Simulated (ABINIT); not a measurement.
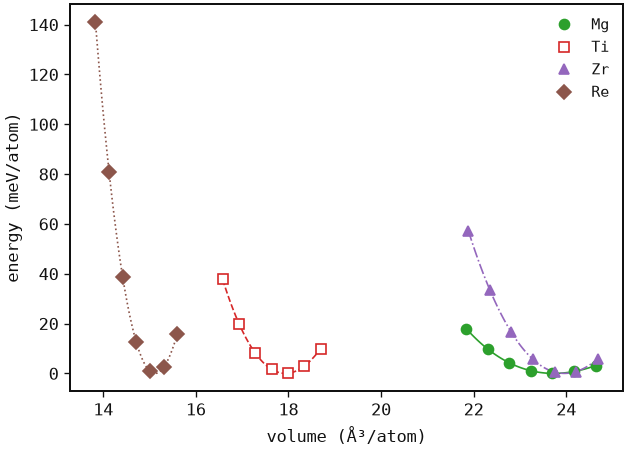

Plotted: energy against volume, with one curve for each element, for Mg, Re, Ti and Zr (all in space group P6_3/mmc (No. 194)).

Method: plane-wave DFT, no spin polarisation; energies at scaled volumes of the given cell, shape and fractions fixed, counted from the fit's minimum, third-order Birch-Murnaghan fit (ABINIT 10.8.3). Level: RPBE.

- occupations: Fermi–Dirac
- smearing width: 0.05 eV
- potentials: JTH PAW PBE v2.0

Settings that differ: Mg: wave cutoff 517 eV, k mesh 10×10×5; Ti: wave cutoff 408 eV, k mesh 10×10×6; Zr: wave cutoff 463 eV, k mesh 9×9×5; Re: wave cutoff 463 eV, k mesh 11×11×6.

**Order the curves by fitted equilibrium volume, smallest first.**

Re 15.119, Ti 17.933, Mg 23.732, Zr 23.959 Å³/atom.

**Order the curves by fitted bulk modulus, smallest first.**

Mg 31.9, Zr 90.0, Ti 104.9, Re 353.0 GPa.

Limits of the calculation: pressures at fixed basis lie under the slope of the energies; the cutoff is too low for a sound stress, which is left out (Re); the atomic fractions, and in a volume scan the shape, are frozen while scaling, which makes layered, chain and framework solids too stiff.

The computed values:

Mg:
```json
{"volume (Å³/atom)": "21.84", "energy (meV/atom)": "17.88"}
{"volume (Å³/atom)": "22.31", "energy (meV/atom)": "9.66"}
{"volume (Å³/atom)": "22.77", "energy (meV/atom)": "4.26"}
{"volume (Å³/atom)": "23.24", "energy (meV/atom)": "1.05"}
{"volume (Å³/atom)": "23.70", "energy (meV/atom)": "0.00"}
{"volume (Å³/atom)": "24.17", "energy (meV/atom)": "0.76"}
{"volume (Å³/atom)": "24.63", "energy (meV/atom)": "3.13"}
```

Ti:
```json
{"volume (Å³/atom)": "16.58", "energy (meV/atom)": "37.79"}
{"volume (Å³/atom)": "16.93", "energy (meV/atom)": "20.01"}
{"volume (Å³/atom)": "17.28", "energy (meV/atom)": "8.16"}
{"volume (Å³/atom)": "17.64", "energy (meV/atom)": "1.69"}
{"volume (Å³/atom)": "17.99", "energy (meV/atom)": "0.02"}
{"volume (Å³/atom)": "18.34", "energy (meV/atom)": "2.95"}
{"volume (Å³/atom)": "18.69", "energy (meV/atom)": "9.93"}
```

Zr:
```json
{"volume (Å³/atom)": "21.88", "energy (meV/atom)": "57.35"}
{"volume (Å³/atom)": "22.35", "energy (meV/atom)": "33.51"}
{"volume (Å³/atom)": "22.82", "energy (meV/atom)": "16.44"}
{"volume (Å³/atom)": "23.28", "energy (meV/atom)": "5.62"}
{"volume (Å³/atom)": "23.75", "energy (meV/atom)": "0.54"}
{"volume (Å³/atom)": "24.21", "energy (meV/atom)": "0.74"}
{"volume (Å³/atom)": "24.68", "energy (meV/atom)": "5.80"}
```

Re:
```json
{"volume (Å³/atom)": "13.83", "energy (meV/atom)": "141"}
{"volume (Å³/atom)": "14.13", "energy (meV/atom)": "81"}
{"volume (Å³/atom)": "14.42", "energy (meV/atom)": "39"}
{"volume (Å³/atom)": "14.71", "energy (meV/atom)": "13"}
{"volume (Å³/atom)": "15.01", "energy (meV/atom)": "1"}
{"volume (Å³/atom)": "15.30", "energy (meV/atom)": "3"}
{"volume (Å³/atom)": "15.60", "energy (meV/atom)": "16"}
```

Run times: 4 timed runs behind this (RPBE equation of state; inputs of 2 atoms) took 78 s to 2.2 min of wall time each, on one thread of Arm Neoverse V1 or Arm Neoverse V2. Launch command: `abinit run.abi > log 2>&1`. The hosts were shared, so the times are rough.
